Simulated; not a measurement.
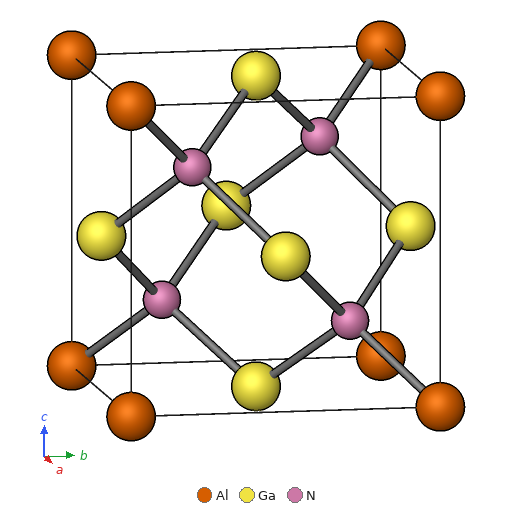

System: AlGa₃N₄, space group P-43m (No. 215). The picture shows the conventional cell.

Input of the run:
```
crystal:
  lattice:
    - [4.4674884103, 0.0, 0.0]
    - [0.0, 4.4674884103, 0.0]
    - [0.0, 0.0, 4.4674884103]
  atoms:
    - { symbol: Al, position: [0.0, 0.0, 0.0] }
    - { symbol: Ga, position: [0.5, 0.5, 0.0] }
    - { symbol: Ga, position: [0.5, 0.0, 0.5] }
    - { symbol: Ga, position: [0.0, 0.5, 0.5] }
    - { symbol: "N", position: [0.7550313489, 0.7550313489, 0.2449686511] }
    - { symbol: "N", position: [0.7550313489, 0.2449686511, 0.7550313489] }
    - { symbol: "N", position: [0.2449686511, 0.7550313489, 0.7550313489] }
    - { symbol: "N", position: [0.2449686511, 0.2449686511, 0.2449686511] }
basis:
  ecutwfc: 420
kpoints:
  mp_grid: { grid: [6, 6, 6] }
hamiltonian:
  xc: pbesol
scf:
  occupations: { method: fixed }
output:
  eigenvalues: true
phonons:
  method: dfpt
  dielectric: true
  rigid_motions: translations
  eigenvectors: true
```

Run as:
```bash
dft run input.yaml --threads 2 --pin off --max-ram 6144MiB --backend cpu --events-out ev --progress --plain --runs-dir out
```

How it was computed, with an electronic-structure code: harmonic phonon frequencies at the zone centre with atoms at rest in the given cell, without the long-range term of polar modes, the three translations left out, imaginary frequencies are negative; plane waves with PAW datasets, Γ-centred k mesh. Level: PBEsol, no spin polarisation.

wave cutoff 420 eV; k mesh 6×6×6; occupations fixed; pressure 0 GPa; phonon method linear response.

Describe the result: the zone-centre optical phonon frequencies (the three acoustic modes are left out).

No frequency is imaginary, so the structure is stable to these displacements (zone-boundary modes weren't tested here). The highest mode lies at 691.6 cm⁻¹ (without the field of polar modes). The optical modes lie at 188.5 (×3), 232.1 (×3), 409.2 (×3), 559.2 (×3), 594.2 (×3), 650.6 (×3), 671.3 (×2), 691.6 cm⁻¹.

```csv
frequency (cm⁻¹)
188.5
188.5
188.5
232.1
232.1
232.1
409.2
409.2
409.2
559.2
559.2
559.2
594.2
594.2
594.2
650.6
650.6
650.6
671.3
671.3
691.6
```

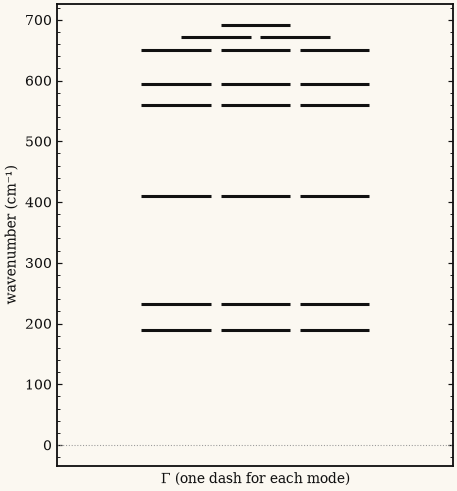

Keep in mind: response not fully shown to be converged on the k mesh.

Run time: a run of the PBEsol phonon calculation behind this took 5.2 min of wall time on 2 threads of Intel Xeon at 2.5 GHz (Skylake/Cascade Lake), with a peak memory of 1.9 GiB. The host was shared, so the time is rough. The program was a development build.
